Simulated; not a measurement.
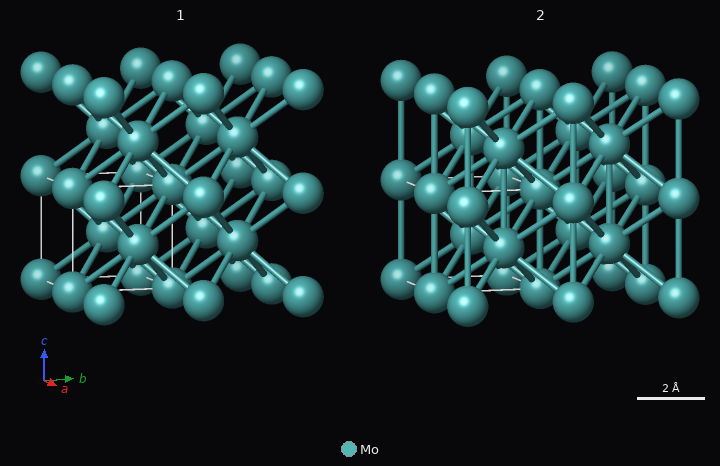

Two geometries of crystalline Mo (set up in Im-3m): one is the relaxed structure, the other was perturbed away from it. Style: ball-and-stick. Shown: the cell of the calculation, repeated 2 × 2 × 2 with one cell outlined, slightly off an axis.

All numbers below come from DFT PBEsol, scalar-relativistic, plane waves, PAW. Set-up: plane-wave cutoff 420 eV; k-point mesh 16 × 16 × 16; occupations gaussian; smearing width 0.1 eV; no spin polarisation.

> Which one is perturbed?

Structure 2 is the perturbed one. Biaxial strain in the a–b plane, +6.0 %, is applied. The c axis and the atoms are relaxed. It costs 162 meV per atom. The pressure goes from 0.1 to −16.8 GPa. The principal stresses (compression positive) are 0.0 GPa along c and −25.2 GPa across it. It is metallic before and after. The drawn cell changes as follows: a = b 3.129 → 3.317 Å (+6.0 %), c 3.129 → 3.004 Å (−4.0 %); the volume changes by +7.9 %. The atoms keep their places relative to the cell (all moves are under 0.005 Å). Near-neighbour distances before and after: Mo–Mo 3.129 → 3.004 Å, Mo–Mo 2.710 → 2.785 Å. The space group (tolerance 0.01 Å) goes from Im-3m (No. 229) to I4/mmm (No. 139).

Wall time of the runs with 2 atoms in the input, where recorded: PBEsol single point, 4.2 s; PBEsol cell relaxation, 64 s. They ran on one thread of Arm Neoverse V2. This isn't a like-for-like benchmark. The hosts were shared, so the times are rough. The program was a development build.
